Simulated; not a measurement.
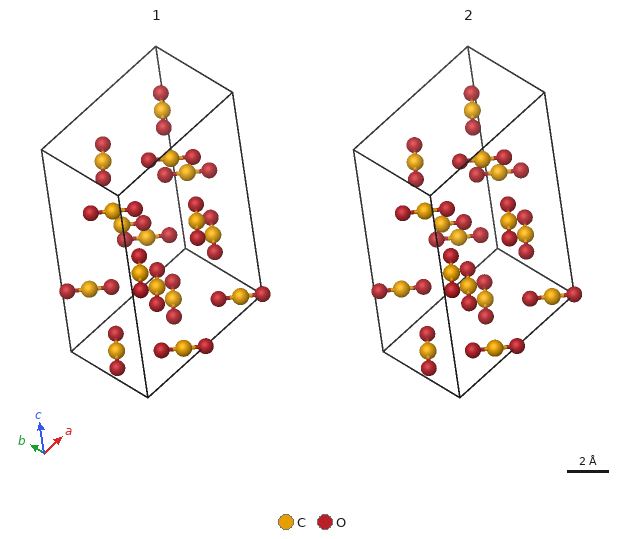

Two geometries of a defect cell of composition C16O31, drawn at one scale. One is the start of a relaxation, the other its converged end. A ball-and-stick model of the cell of the calculation (origin shifted), seen slightly off an axis.

Method: DFT PBE+D3(BJ), scalar-relativistic, plane waves, PAW. Set-up: plane-wave cutoff 420 eV; k-point mesh 2 × 2 × 2; occupations gaussian; smearing width 0.01 eV; no spin polarisation; atoms relaxed in a fixed cell; force threshold 0.025 eV/Å; at most 45 steps.

Which one is relaxed?

Structure 1 is the relaxed one. Case: O vacancy (site f), charge +0, atoms relaxed at the host's cell. Over 9 accepted moves (10 points after the start) the energy falls by 83.3 meV per cell of the calculation. Largest force component: 2.7 eV/Å at the start, 0.017 eV/Å at the end. The line search rejected the trial step at point 4 of the run, counted from 0. The forces were under the threshold at step 6 (counted from 0), but the run went on from there. An O atom moves most: 0.45 Å along [−3 1 1]. Largest moves by element: O 0.45 Å, C 0.42 Å. The cell doesn't change. Some distances before and after: C–O 1.169 → 1.135 Å.

Time and hardware: the PBE+D3(BJ) relaxation behind this (47 atoms in its input) needed 3.8 min (wall time) on 4 threads of Arm Neoverse V1, with a peak memory of 2.8 GiB. Command: `dft run input.yaml --threads 4 --pin off --max-ram 6144MiB --backend cpu --events-out ev --progress --plain --runs-dir out`. The machine was shared, and the program was a development build.
